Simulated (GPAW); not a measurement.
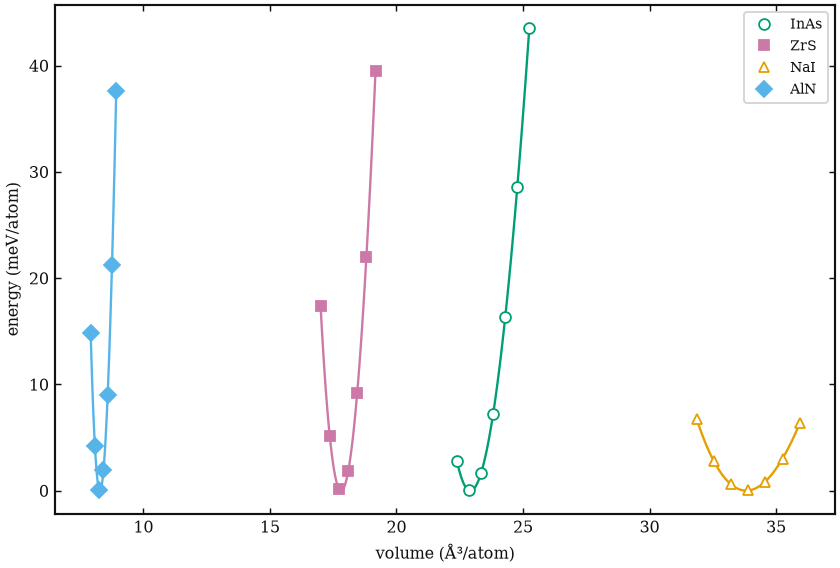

The picture above shows the energy against volume, with one curve for each compound, for AlN, InAs, NaI and ZrS (all in space group Fm-3m (No. 225)).

How it was computed, with GPAW 26.7.0: PAW DFT in plane waves, on a grid or in atomic orbitals, no spin polarisation; energies at scaled volumes of the given cell, shape and fractions fixed, counted from the fit's minimum, third-order Birch-Murnaghan fit. Level: r2SCAN.

- occupations: Fermi–Dirac
- smearing width: 0.05 eV
- potentials: GPAW PAW data sets (gpaw data 1.2.1)

Settings that differ: InAs: wave cutoff 600 eV, k mesh 8×8×8; ZrS: wave cutoff 600 eV, k mesh 9×9×9; NaI: wave cutoff 800 eV, k mesh 7×7×7; AlN: wave cutoff 800 eV, k mesh 11×11×11.

Order the curves by fitted equilibrium volume, smallest first.

AlN 8.283, ZrS 17.814, InAs 22.919, NaI 33.820 Å³/atom.

Order the curves by fitted bulk modulus, smallest first.

NaI 17.1, InAs 70.2, ZrS 138.8, AlN 272.2 GPa.

Keep in mind: the fit and the printed pressures may not fully agree, or the minimum may lie near the end of the range.

Timing: 4 timed runs behind this (r2SCAN equation of state; inputs of 2 atoms) took 2.4 to 11 min of wall time each, on one thread of Arm Neoverse V2 or Intel Xeon Platinum 8259CL (Skylake/Cascade Lake). The hosts were shared, so the times are rough.
